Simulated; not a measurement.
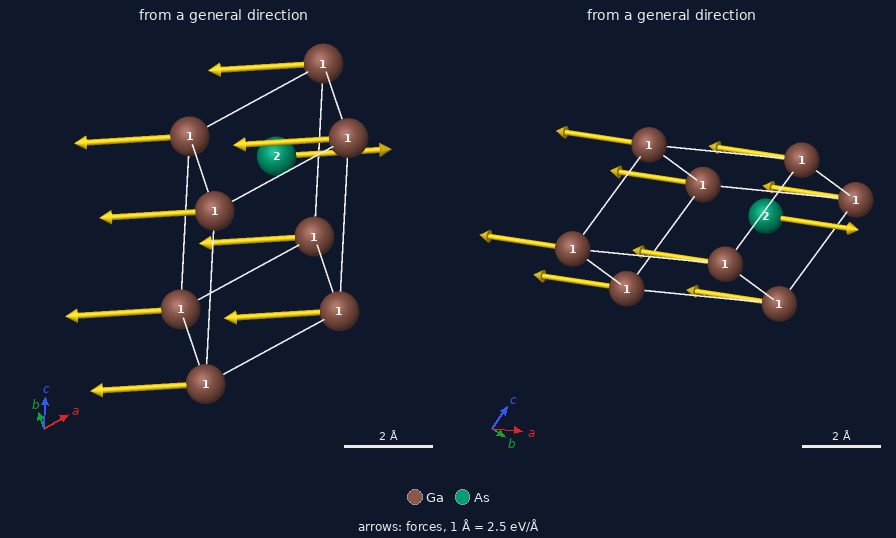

Spheres-only drawing of the structure, looking from two general directions. The wireframe shows the simulation cell. The arrows are the computed forces on the atoms.

System: GaAs. Calculation details: DFT PBE, scalar-relativistic, plane waves, PAW; an energy cutoff of 420 eV, a 10×10×10 grid in reciprocal space, Gaussian smearing of 0.05 eV, no spin polarisation.

Question: Would an optimiser stop at this geometry?

Answer: No. The atoms still feel forces of up to about 5.6 eV/Å, far above a usual threshold of 0.01 to 0.03 eV/Å.

Question: Which atom carries the strongest force?

Answer: Ga1 and As2, about 5.6 eV/Å.

The model was built from a structure as deposited in the Crystallography Open Database. The cell was then strained or its atoms displaced on purpose. An electronic-structure calculation with the program was run on it.

Run time: the PBE single point behind this (2 atoms in its input) took 52 s of wall time on one thread of Arm Neoverse V1, with a peak memory of 0.66 GiB. The host was shared, and the program was a development build.
